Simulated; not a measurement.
# BeSe: what the fields show

```
Be Se
1.0
     5.22894    0.00000    0.00000
     0.00000    0.00000   -5.22894
     0.00000    5.22894    0.00000
Be Se
4 4
Cartesian
  2.6145 0.0000 -2.6145
  0.0000 2.6145 -2.6145
  0.0000 0.0000 0.0000
  2.6145 2.6145 0.0000
  1.3072 1.3072 -3.9217
  3.9217 3.9217 -3.9217
  3.9217 1.3072 -1.3072
  1.3072 3.9217 -1.3072
```

Space group F-43m; changed on purpose from its base cell (volume × 1.03); computed pressure about −2 GPa in this cell.

Computed with DFT PBE, scalar-relativistic, plane waves, PAW.

In a PAW calculation such maps are meaningful between the atoms, not at the nuclei.

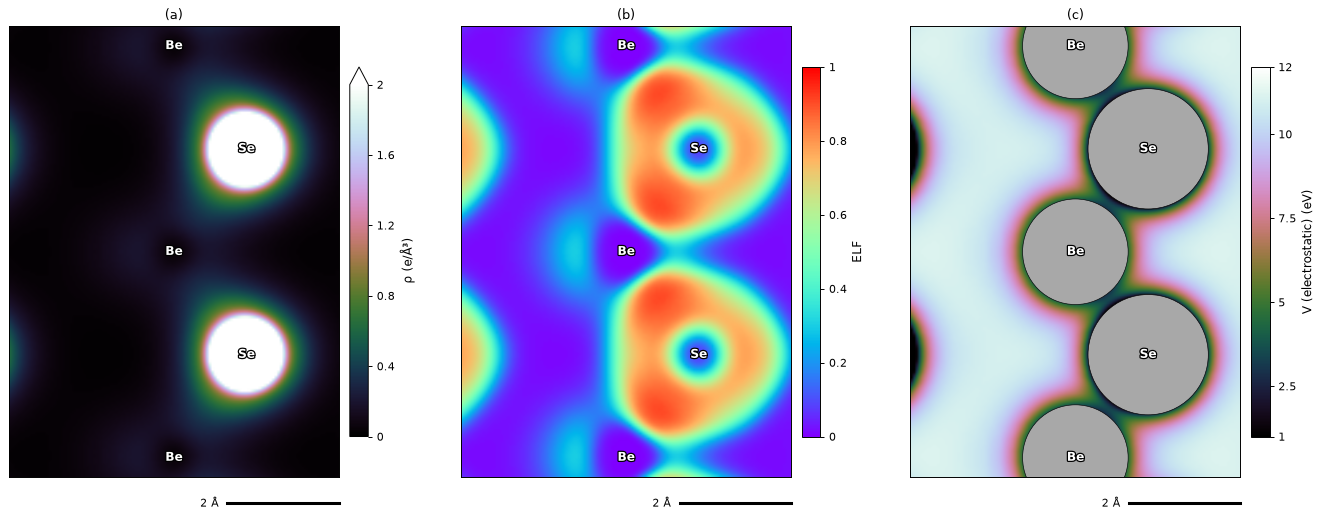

Figure 1. (a) valence electron density; (b) electron localisation function; (c) electrostatic potential (local pseudopotential plus Hartree) felt by an electron on the (101) plane of the conventional cell. Grey discs cover the atomic cores in the potential map.

Interpret the plot.

Answer. The section cuts through Be and Se sites.
Be–Se (2.26 Å): ρ is about 0.56 e/Å³ halfway; the ELF peaks at about 0.90 between the atoms: a shared but strongly polarised pair.
Between the atoms the lowest density in this plane is 0.02 e/Å³.
Outside the cores the potential energy rises away from the atoms and is highest about 2.2 Å from the nearest atoms; its zero is arbitrary.

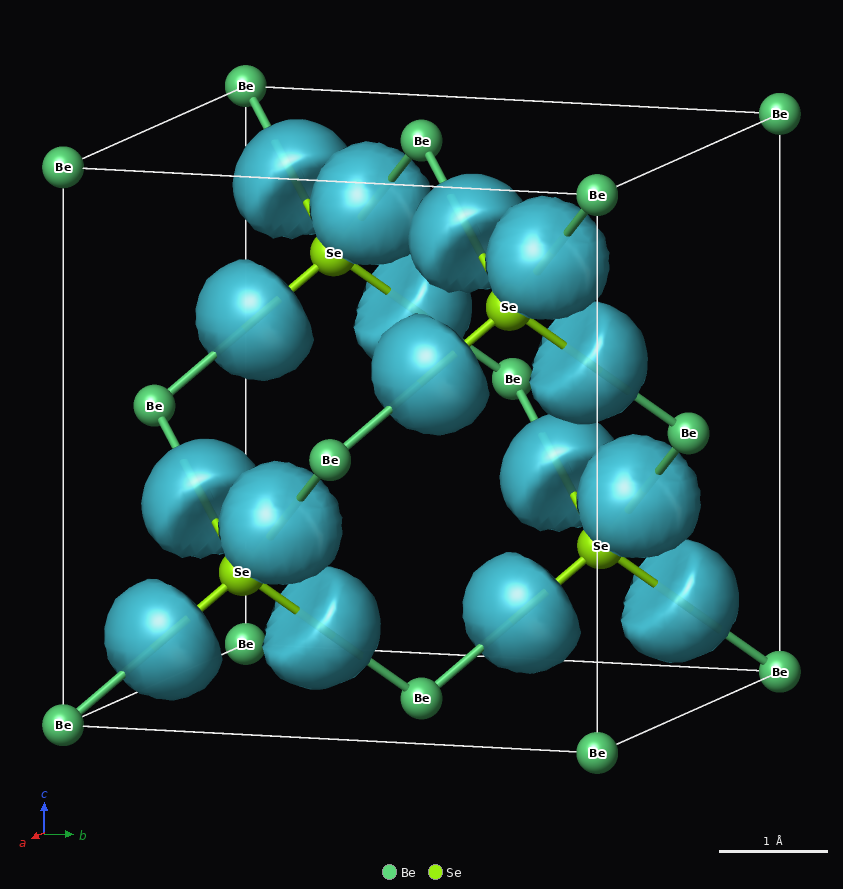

Figure 2. Isosurface of the electron localisation function at 0.8 (cyan), seen slightly off an axis. Core shells and regions of very low density are left out. Sticks mark near contacts.

Identify the bonds, lone pairs and shells in this picture.

Answer. The surface consists of 16 regions between bonded Be–Se atoms (shared pairs), counted in one cell of 8 atoms. Regions shared between cells count once.

Metal or insulator at this level of theory?

Answer. It is gapped, with a Kohn–Sham gap of 2.7 eV on the k-point mesh (the band edges may lie off the mesh, which would make the gap smaller).

The PBE single point behind this (2 atoms in its input) took 1.2 s (wall time) on one thread of AMD EPYC 9R14 (Zen 4). Command: `dft run input.yaml --threads 1 --pin off --max-ram 2560MiB --backend cpu --events-out ev --progress --plain --runs-dir out`. The host was shared, so the time is rough. The program was a development build.
